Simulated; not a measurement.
## WO₂: single-point calculation

WO₂ (P4₂/mnm, 6 atoms in the cell), computed with DFT LDA, scalar-relativistic, plane waves, PAW, no spin polarisation.

The structure derives from an entry of the Crystallography Open Database. It belongs to a series of runs on one base structure; here: functional: LDA. Figures and captions count atoms from 1; the log counts them from 0 in places.

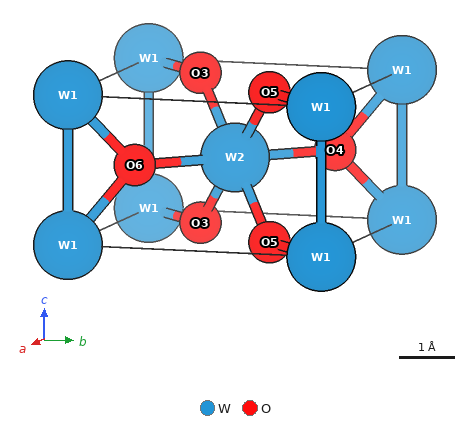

Figure 1. The structure as given in the input (ball-and-stick view of the cell of the calculation, seen slightly off an axis; atoms are numbered from 1 in the order of the input). Near neighbours in the crystal (not all of them lie inside the picture): W has 6 O at 1.95 to 2.06 Å and 2 W at 2.77 Å; O has 3 W at 1.95 to 2.06 Å.

## Key numbers

| quantity | value |
| --- | --- |
| outcome | converged |
| space group (tolerance 0.01 Å) | P4₂/mnm (136) |
| electrons treated | 52 |
| free energy | −22481.7647 eV |
| Fermi energy | 14.841 eV |
| gap on the k-point mesh | none (metallic) |
| pressure | 5.38 GPa |
| largest force (length of the vector) | 3.319 eV/Å |
| hardware | 1 thread of Intel Xeon (Granite Rapids), 32 GiB of memory available, shared host |
| wall time | 5 s |
| peak memory | 0.47 GiB |

## Notes

Spin–orbit coupling is left out, which matters for W.

## Input file
```yaml
crystal:
  lattice:
    - [4.86, 0.0, 0.0]
    - [0.0, 4.86, 0.0]
    - [0.0, 0.0, 2.77]
  atoms:
    - { symbol: W, position: [0.0, 0.0, 0.0] }
    - { symbol: W, position: [0.5, 0.5, 0.5] }
    - { symbol: O, position: [0.3, 0.3, 0.0] }
    - { symbol: O, position: [0.2, 0.8, 0.5] }
    - { symbol: O, position: [0.7, 0.7, 0.0] }
    - { symbol: O, position: [0.8, 0.2, 0.5] }
basis:
  ecutwfc: 420
kpoints:
  mp_grid: { grid: [8, 8, 12] }
hamiltonian:
  xc: lda
scf:
  occupations: { method: gaussian, width: 0.1 }
output:
  forces: true
  stress: true
  eigenvalues: true
```

Run as:
```bash
dft run input.yaml --threads 1 --pin off --max-ram 2560MiB --backend cpu --events-out ev --progress --plain --runs-dir out
```

## What the program printed
```
Engine: dft, x86_64-unknown-linux-gnu
Pseudopotentials: kind: paw
Pseudopotential: W, paw, valence charge 14, recommended cutoff 420 eV (normal), W.paw
Pseudopotential: O, paw, valence charge 6, recommended cutoff 420 eV (normal), O.paw
Functional definition: SPW92
  exchange = slater_x
  correlation = pw_c
Crystal: 6 atoms, lattice volume = 65.426 Å³
Basis set: ecut = 420 eV, 1293 PW (Γ)
Bands: 32, of which v1, the nominal top of the filled ones, is band 26 counted from 1 (25 counted from 0)
Symmetry: 16 space group operations
Space group: P42/mnm (ITA 136), of the structure as read, at distance tolerance 4.0e-5 Å
k-points: 105 of 768
Non-local potential: W, projectors of the file, l = 0: 3, l = 1: 2, l = 2: 2, l = 3: 1
Non-local potential: O, projectors of the file, l = 0: 2, l = 1: 2, l = 2: 1
PAW form: soft (Blöchl's): semilocal exchange-correlation on the pseudo side does not see the compensation charge
PAW frozen core: W, regenerated for the run's functional, and the local potential with it (the file was generated under x = pbe(κ = 0.804, μ = 0.2195149727645171), c = pbe(β = 0.06672455060314922))
PAW frozen core: O, regenerated for the run's functional, and the local potential with it (the file was generated under x = pbe(κ = 0.804, μ = 0.2195149727645171), c = pbe(β = 0.06672455060314922))
PAW one-centre angular grid: W, 590 points (default); XC on 64 Gauss nodes
PAW one-centre angular grid: O, 110 points (default); XC on 64 Gauss nodes
Initial density: superposition of atomic densities (neutral atoms: chi_scale 0, normalization atom), corrected by the library's trained network
Initial wavefunctions: pseudopotential atomic-orbital guess
Functional: x = slater, c = lda
SCF iter   1: F=—  HF=-22481.816444 eV  |F-HF|=—  |Δ(HF+E_count)|=         —  Δρ=1.98e-2  dr2=2.01e-1  ethr=1.77e-3  ⟨swp⟩=5.7  Hψ=14364  notcnv=0
preconditioner: auto → LDOS  [metal: Δε(μ)=0.025 eV  Ē_g=11.405 eV  σ=0.100 eV  W_gap=0.14  n_scr=22 (ndim 8)  ℏωp=27.5 eV  f_vac=0.045  D(μ)=2.95/eV (n_scr^D=22)  β→1.0]
SCF iter   2: F=—  HF=-22481.788830 eV  |F-HF|=—  |Δ(HF+E_count)|=   2.76e-2  Δρ=1.41e-2  dr2=7.99e-2  ethr=3.87e-4  ⟨swp⟩=2.0  Hψ=6505  notcnv=0  defer=131
SCF iter   3: F=—  HF=-22481.764996 eV  |F-HF|=—  |Δ(HF+E_count)|=   2.38e-2  Δρ=1.78e-3  dr2=1.71e-3  ethr=1.54e-4  ⟨swp⟩=2.0  Hψ=5554  notcnv=0  defer=131
SCF iter   4: F=—  HF=-22481.764695 eV  |F-HF|=—  |Δ(HF+E_count)|=   3.01e-4  Δρ=2.68e-4  dr2=3.50e-5  ethr=3.29e-6  ⟨swp⟩=2.0  Hψ=4596  notcnv=0  defer=130
SCF iter   5: F=—  HF=-22481.764688 eV  |F-HF|=—  |Δ(HF+E_count)|=   6.64e-6  Δρ=4.62e-5  dr2=1.51e-6  ethr=6.73e-8  ⟨swp⟩=2.1  Hψ=4926  notcnv=0  defer=129
SCF iter   6: F=-22481.764688 eV  HF=-22481.764688 eV  |F-HF|=1.96e-8  |Δ(HF+E_count)|=   3.35e-7  Δρ=9.64e-6  dr2=3.50e-8  ethr=1.92e-10  ⟨swp⟩=9.5  Hψ=16209  notcnv=0
SCF 1 converged in 6 iterations: F = -22481.764688 eV  dr2 = 3.50e-8
  greatest PAW one-centre occupation: 1.000 electrons in one spin orbital (limit 2), on the W atom at site 1 (counted from 0), in its partial waves of l = 0
```

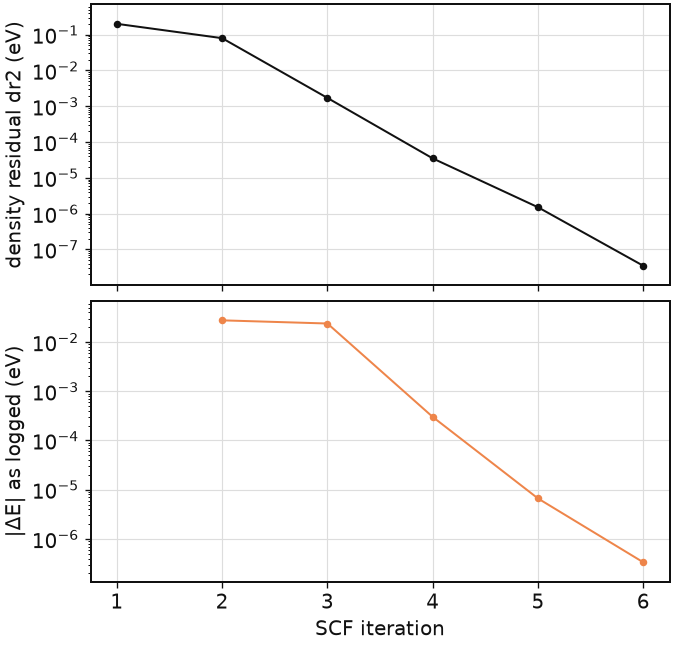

Figure 2. Convergence of the self-consistent field: density residual dr2 and size of the energy change against the SCF iteration. The residual falls at every step.

```
SCF converged after 6 iterations
Free energy (F): -22481.764688 eV
Harris-Foulkes:  -22481.764688 eV  (|F-HF|=1.96e-8)
Internal energy: -22481.749235 eV  (E = F + TS)
E sigma→0 (E₀):  -22481.756961 eV
Entropy (-TS):   -0.015453 eV (-2.576 meV/atom)
Fermi energy:    14.841228 eV
--- Per-component energies (eV) ---
  E_band       = -342.156613
  E_kinetic    = 1606.819241
  E_local      = -3159.016410  (includes V_loc(G=0)·N_el)
  E_nonlocal   = 212.572165
  E_hartree    = 1128.023342
  E_xc         = -819.098949
  E_vxc        = -849.381520  (∫ρ·V_xc dr)
  E_paw        = -17209.390487  (= ΣΔE_a)
  E_vpaw       = -409.203319  (= ΣTr[D̂ρ^β])
  E_aug_tail   = 0.009806  (compensation charges beyond the density's cutoff)
  E_ewald      = -4242.621933
  E_core_change = 0.953992  (= ΣΔE_core)
  E_smearing   = -0.015453  (= −TS)
  E_closure    = -0.000000  (closes the sum)
  Σ components = -22481.764688   (vs F -22481.764688, Δ=0.00e0)
--- Forces (eV/Å), atoms counted from 1 ---
  atom   1  W      0.00000000    -0.00000000     0.00000000
  atom   2  W      0.00000000     0.00000000     0.00000000
  atom   3  O     -2.34695338    -2.34695338     0.00000000
  atom   4  O      2.34695338    -2.34695338     0.00000000
  atom   5  O      2.34695338     2.34695338     0.00000000
  atom   6  O     -2.34695338     2.34695338     0.00000000
  max |Σ_I F_I| component: 8.88e-16 eV/Å
--- Stress (GPa, compression-positive) ---
        3.325245       0.000000       0.000000
        0.000000       3.325245       0.000000
        0.000000       0.000000       9.503004
  P = ⅓ Tr σ = 5.3845 GPa (53.845 kbar)
--- Band table (eV; the first three rows and the last of 105) ---
  k-point 0: bands = ["-60.7562", "-60.7519", "-25.1802", "-25.1802", "-25.0333", "-25.0333", "-24.8001", "-24.7751", "-7.0548", "-6.0445", "-4.7579", "-4.7579", "4.3167", "4.7770", "5.7989", "7.3379", "7.3379", "8.4465", "8.4465", "9.9625", "10.3524", "10.3524", "10.6834", "10.7639", "12.6207", "12.7332", "14.7669", "15.3973", "15.3973", "17.8302", "17.9516", "18.2348"]
  k-point 1: bands = ["-60.7522", "-60.7480", "-25.1692", "-25.1692", "-25.0240", "-25.0240", "-24.8727", "-24.8492", "-6.9378", "-5.9514", "-4.8297", "-4.8297", "4.5044", "4.9317", "5.8984", "7.0551", "7.0551", "8.7622", "8.7622", "9.5386", "10.2267", "10.2267", "10.2294", "10.7902", "12.9114", "13.0538", "14.6639", "15.3115", "15.3115", "18.0362", "18.1110", "18.2375"]
  k-point 2: bands = ["-60.7412", "-60.7375", "-25.1400", "-25.1400", "-25.0670", "-25.0472", "-24.9973", "-24.9973", "-6.6144", "-5.7026", "-5.0262", "-5.0262", "5.0281", "5.3532", "6.1932", "6.6680", "6.6680", "8.6172", "9.2141", "9.2141", "9.2749", "9.8529", "9.8529", "10.8313", "13.5583", "13.7854", "14.4042", "15.1999", "15.1999", "17.7519", "18.5401", "18.9030"]
  k-point 104: bands = ["-60.6949", "-60.6949", "-25.8054", "-25.8054", "-25.0365", "-25.0365", "-24.8686", "-24.8686", "-5.8836", "-5.8836", "-4.8872", "-4.8872", "6.0393", "6.0393", "6.3210", "6.3210", "7.3999", "7.3999", "7.4290", "7.4290", "9.7915", "9.7915", "10.3058", "10.3058", "14.5926", "14.5926", "14.8851", "14.8851", "17.9689", "17.9689", "19.8343", "19.8343"]
```

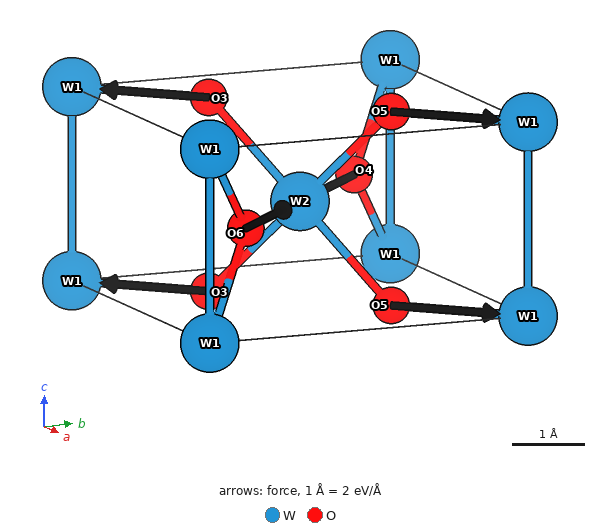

Figure 3. Forces on the atoms as black arrows (ball-and-stick view of the cell of the calculation, seen slightly off an axis; atoms are numbered from 1 in the order of the input). The largest act on all 4 O atoms (3.32 eV/Å). The geometry is not a stationary point of this energy.
